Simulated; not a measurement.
System: NbRu.

Input file:

```
crystal:
  lattice:
    - [3.094847, -0.018184, -0.049576]
    - [-0.018184, 3.264672, 0.034902]
    - [-0.049576, 0.034902, 3.196043]
  atoms:
    - { symbol: Ru, position: [0.5, 0.5, 0.5] }
    - { symbol: Nb, position: [0.0, 0.0, 0.0] }
hamiltonian:
  xc: revpbe
  pseudopotentials: { kind: nc_fr }
  dispersion: d3bj
magnetization:
  noncollinear: true
  spin_orbit: true
kpoints:
  mp_grid: { grid: [8, 8, 8] }
  band_path:
    path:
      - [[0.0, 0.5, 0.0], [0.0, 0.0, 0.0], [-0.5, 0.0, 0.0]]
      - [[-0.5, 0.5, 0.0], [0.0, 0.0, 0.0], [0.0, 0.0, 0.5]]
      - [[0.0, 0.5, 0.5], [0.0, 0.0, 0.0], [-0.5, 0.0, 0.5]]
      - [[-0.5, 0.5, 0.5], [0.0, 0.0, 0.0]]
    npoints: 14
scf:
  occupations: { method: cold, width: 0.025 }
  n_extra_bands: 6
output:
  forces: true
  stress: true
  eigenvalues: true
  fatbands: false
  write_density: true
  write_potential: true
  elf: true
  volumetric_format: npy
```

Run with:

```sh
dft run input.yaml --threads 1 --pin off --max-ram 2560MiB --backend cpu --events-out ev --progress --plain --runs-dir out
```

Below, planes, directions and counts refer to the conventional cell (a = 3.10 Å, b = 3.20 Å, c = 3.26 Å, α = 88.76°, β = 89.33°, γ = 88.19°).

Space group P-1; changed on purpose from its base cell (cell strained at random at fixed volume); computed pressure about −12 GPa in this cell.

Level of theory: Kohn-Sham DFT of a periodic cell, revPBE with D3(BJ), spin-orbit coupling, NC.

### What will maps of the valence pseudo-density and electron localisation function show?

Nb–Ru (2.82 Å): ρ is about 0.31 e/Å³ halfway; the ELF is about 0.25 at the midpoint (no shared electron pair shows on this line).

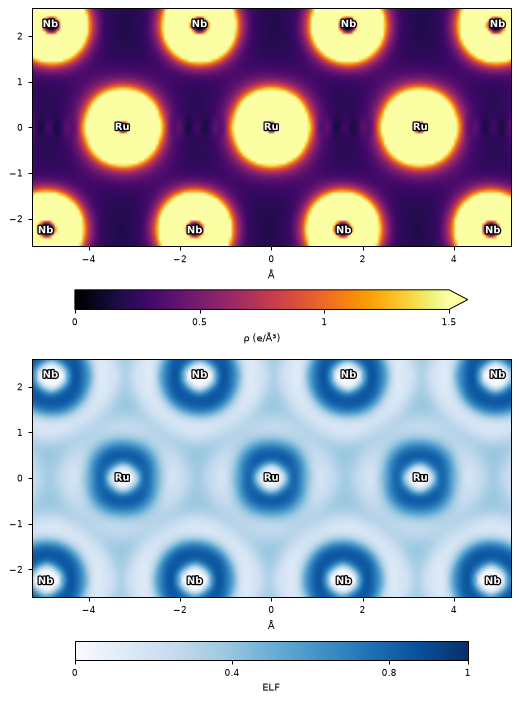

Computed valence pseudo-density and electron localisation function on the (11̄0) plane of the conventional cell, in this order. 

In a pseudopotential calculation such maps are meaningful between the atoms, not at the nuclei.

Cost: the revPBE+D3(BJ) band structure with spin-orbit coupling behind this (2 atoms in its input) took 5.1 min (wall time) on one thread of Intel Xeon Platinum 8375C (Ice Lake). The host was shared, so the time is rough. The program was a development build.
